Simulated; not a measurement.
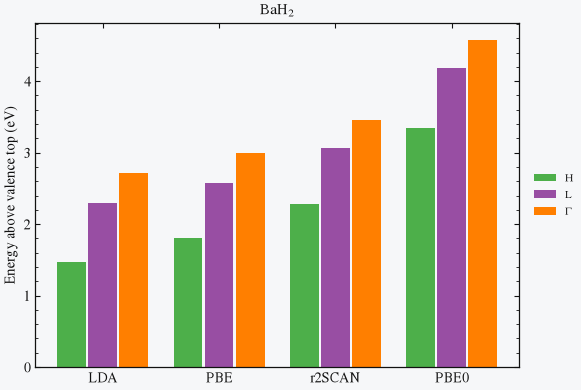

Lowest conduction level at each named k point, counted from the valence-band top at Γ, by several methods on one cell of BaH2, space group P6_3/mmc, 6 atoms in the cell, relaxed with r2SCAN; a = 4.437 Å, c = 6.003 Å (hexagonal axes). All runs are without spin-orbit coupling and carry no moments.

| method | program | H (eV) | L (eV) | Γ (eV) |
| --- | --- | --- | --- | --- |
| LDA | unnamed code | 1.47 | 2.29 | 2.72 |
| PBE | unnamed code | 1.80 | 2.58 | 3.00 |
| r2SCAN | unnamed code | 2.28 | 3.06 | 3.46 |
| PBE0 | unnamed code | 3.34 | 4.18 | 4.58 |

Question: Estimate the dielectric-dependent PBE0 values. It was run as: dielectric-dependent PBE0, built-in PAW set, 6×6×4 k mesh, 420 eV cutoff, fixed occupations.

Answer: Exact exchange opens the gap over the semilocal values shown, the highest of which is 2.28 eV (r2SCAN) at H. dielectric-dependent PBE0 gives 3.03 eV at H, 3.86 eV at L and 4.26 eV at Γ, which is +1.23 eV from PBE at H.

Question: Does dielectric-dependent PBE0 shift these levels rigidly from PBE?

Answer: The shifts are +1.23 eV at H, +1.28 eV at L and +1.26 eV at Γ, and at points that aren't plotted +1.27 eV (A), +1.32 eV (M) and +1.32 eV (K): over the named points that both runs hold, a spread of 0.09 eV on a mean of 1.28 eV, so one shift describes them well.

Question: How do the methods rank at H?

Answer: From low to high: LDA 1.47, PBE 1.80, r2SCAN 2.28, dielectric-dependent PBE0 3.03, PBE0 3.34 eV.

Settings. LDA: built-in PAW set, 6×6×4 k mesh, 420 eV cutoff, fixed occupations. PBE: built-in PAW set, 6×6×4 k mesh, 420 eV cutoff, Fermi-Dirac smearing of 0.02 eV. r2SCAN: built-in PAW set, 6×6×4 k mesh, 500 eV cutoff, fixed occupations. PBE0: built-in PAW set, 6×6×4 k mesh, 420 eV cutoff, fixed occupations.

These are five of the 6 methods that were run on this cell. Spin-orbit coupling is left out, which matters for Ba. The usual form of BaH2 is orthorhombic (cotunnite). LDA, r2SCAN, dielectric-dependent PBE0 and PBE0: the PAW data sets were made with another functional. LDA, GGA and most meta-GGA functionals understate gaps.

Timing: 5 timed runs behind this (inputs of 6 atoms) needed 1.2 s to 7.3 min of wall time each (median 4.7 s), on 4 threads of Arm Neoverse V1 or Intel Xeon at 2.5 GHz (Skylake/Cascade Lake). Among them: PBE single point, 1.2 s; r2SCAN single point, 2.6 s; LDA single point, 4.7 s; PBE0 single point, 5.5 min. Launch command of the longest: `dft run input.yaml --threads 4 --pin off --max-ram 7372MiB --backend cpu --events-out ev --progress --plain --runs-dir out`. Each time covers all that its run computed. The hosts were shared, and the program was a development build.
